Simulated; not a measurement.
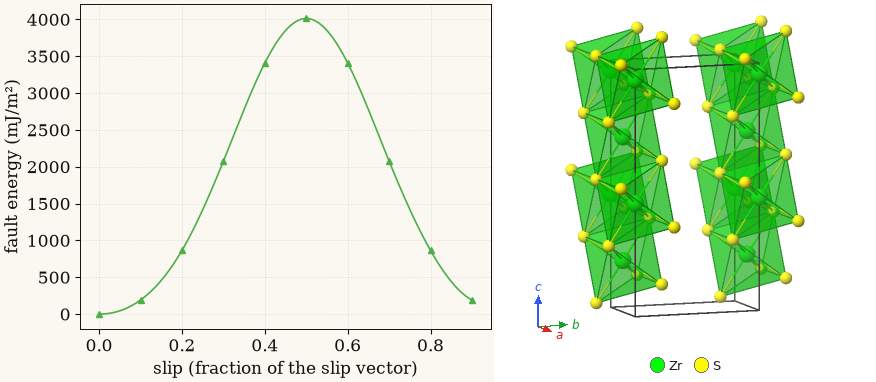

Calculation: rigid slide of a crystal across a plane by tilting cell vector c, one fault a cell, unrelaxed, by plane-wave density functional theory with PAW datasets, free energies less that of the undisturbed cell; scalar-relativistic. Level: PBE, no spin polarisation.

- wave cutoff: 420 eV
- k mesh: 7×4×2
- occupations: Gaussian
- smearing width: 0.05 eV
- k shift: (0, 0, 0) (mesh steps)
- start: relaxed
- height of the cut: 0 (fraction of cell vector c)
- slip vector: (1, 0) (multiples of cell vectors a and b)

The given structure:
```xyz
12
Lattice="1.8427 -3.1916 0.0000 0.0000 0.0000 -6.7595 11.0561 6.3833 0.0000" Properties=species:S:1:pos:R:3 pbc="T T T"
Zr   10.5956    6.1174    0.0000
Zr    3.2249   -0.2659    0.0000
Zr    5.0676    2.9258    0.0000
Zr    8.7530    2.9258    0.0000
S     1.3822   -1.3297   -5.3112
S     3.2249    1.8619   -5.3112
S     6.9103    1.8619   -5.3112
S     8.7530    5.0535   -5.3112
S     1.3822    0.7980   -1.4482
S     5.0676    0.7980   -1.4482
S     6.9103    3.9896   -1.4482
S    10.5956    3.9896   -1.4482
```

Figure. Fault energy against slip for ZrS₂, space group P-3m1 (No. 164). The cell is drawn beside the plot.

The points at slip 0.6, 0.7, 0.8 and 0.9 follow from computed ones by symmetry.

The highest fault energy among the points, the barrier to rigid slip along this vector, is 4010 mJ/m² at slip 0.5; no local minimum, hence no metastable fault, shows among the points. The spacing at cut is 1.06 Å.

Note: atoms far too close at some points of the scan; odd k mesh can miss points on the zone edge.

Run times: 6 of the runs behind this (PBE single point; inputs of 12 atoms) took 13 to 19 s of wall time each (median 18 s), on 2 threads of Intel Xeon Platinum 8124M (Skylake/Cascade Lake). Launch command: `dft run input.yaml --threads 2 --pin off --max-ram 5120MiB --backend cpu --events-out ev --progress --plain --runs-dir out`. The hosts were shared, so the times are rough. The program was a development build.
